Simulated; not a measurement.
System: CaNiGe.

Space group P4/nmm; computed without spin polarisation. The cell comes from a database of computed structures, not from a measurement.

```
Ca Ni Ge
1.0
     4.15426    0.00000    0.00000
     0.00000    4.15426    0.00000
     0.00000    0.00000    6.63788
Ca Ni Ge
2 2 2
Direct
  0.00000 0.50000 0.32052
  0.50000 0.00000 0.67948
  0.00000 0.00000 0.00000
  0.50000 0.50000 0.00000
  0.00000 0.50000 0.81514
  0.50000 0.00000 0.18486
```

These are results of DFT PBE, scalar-relativistic, plane waves, PAW, not measurements.

**Which states lie at the band edges, or at the Fermi level if it is a metal?**

The calculation finds no gap at the Fermi level.
The states at the Fermi level: Ni 3d (45 %) and Ge 4p (45 %) by Löwdin projection on a minimal orbital set; in space Ni about 45 %, Ge about 30 % and Ca about 20 %.

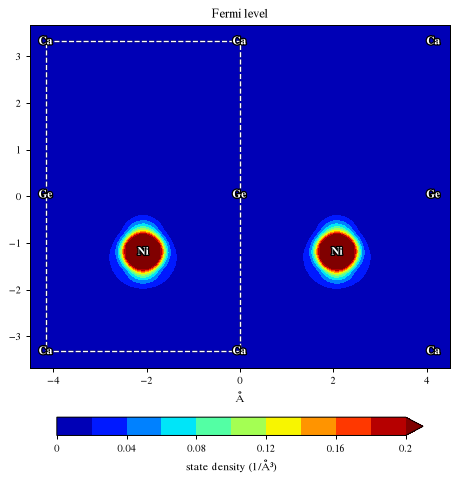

Computed densities of these states (window −0.25 to +0.25 eV about the Fermi level) on the (010) plane of the conventional cell.

In a PAW calculation such maps are meaningful between the atoms, not at the nuclei.

Of two timed runs behind this (inputs of 6 atoms), the shorter needed 34 s of wall time and the longer 64 s, on 2 threads of Arm Neoverse N1. Launch command: `dft run input.yaml --threads 2 --pin off --max-ram 4096MiB --backend cpu --events-out ev --progress --plain --runs-dir out`. The hosts were shared, so the times are rough. The program was a development build.
